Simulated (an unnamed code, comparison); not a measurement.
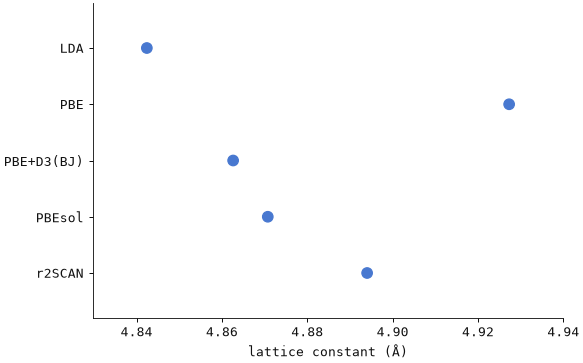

The plot gives the lattice constant c (I4/mcm, standard setting) of Mo₅Si₃ (tetragonal D8m (W5Si3 type)), space group I4/mcm (No. 140) by several levels of theory; the measured value is left out.

Method: density functional and related methods for the ideal system with static nuclei, beside a published experiment (unnamed code).

```csv
setting,value
measurement temperature,300 K
```

The measurement: powder XRD refinement; arc-melted, annealed at 1600 C.

Settings: LDA: 420 eV, k mesh 8×8×8, own relaxed cell; PBE: 420 eV, k mesh 8×8×8, own relaxed cell; PBE+D3(BJ): 420 eV, k mesh 8×8×8, own relaxed cell; PBEsol: 420 eV, k mesh 8×8×8, own relaxed cell; r2SCAN: 500 eV, k mesh 8×8×8, own relaxed cell.

Q: Where does the measured value lie?

A: The measured value is 4.903 ± 0.001 Å. Nearest: r2SCAN. From nearest to farthest: r2SCAN 4.894 (−0.2 %); PBE 4.927 (+0.5 %); PBEsol 4.871 (−0.7 %); PBE+D3(BJ) 4.863 (−0.8 %); LDA 4.842 (−1.2 %) (values in Å). The measurement lies within the span of the levels: LDA falls short and PBE overshoots, the usual pattern of over- and underbinding.

Caveats: about the measurement and the calculation: same lattice constant in the same I4/mcm setting; measured at 300 K, computed for static nuclei.

Notes kept with the whole set of runs made for this paper; some concern runs or levels that aren't shown here:
- The levels differ in their occupations: smearing of 0.1 eV for LDA, PBE+D3(BJ), PBEsol, r2SCAN; smearing of 0.15 eV for PBE.

Wall time of the runs with 16 atoms in the input, where recorded: PBEsol cell relaxation, 94 s; PBE+D3(BJ) cell relaxation, 1.7 min; LDA cell relaxation, 1.9 min; PBE cell relaxation, 1.9 min; r2SCAN cell relaxation, 3.1 min. They ran on 4 threads of Arm Neoverse V2. This isn't a like-for-like benchmark. The hosts were shared, so the times are rough. The unnamed code was a development build.
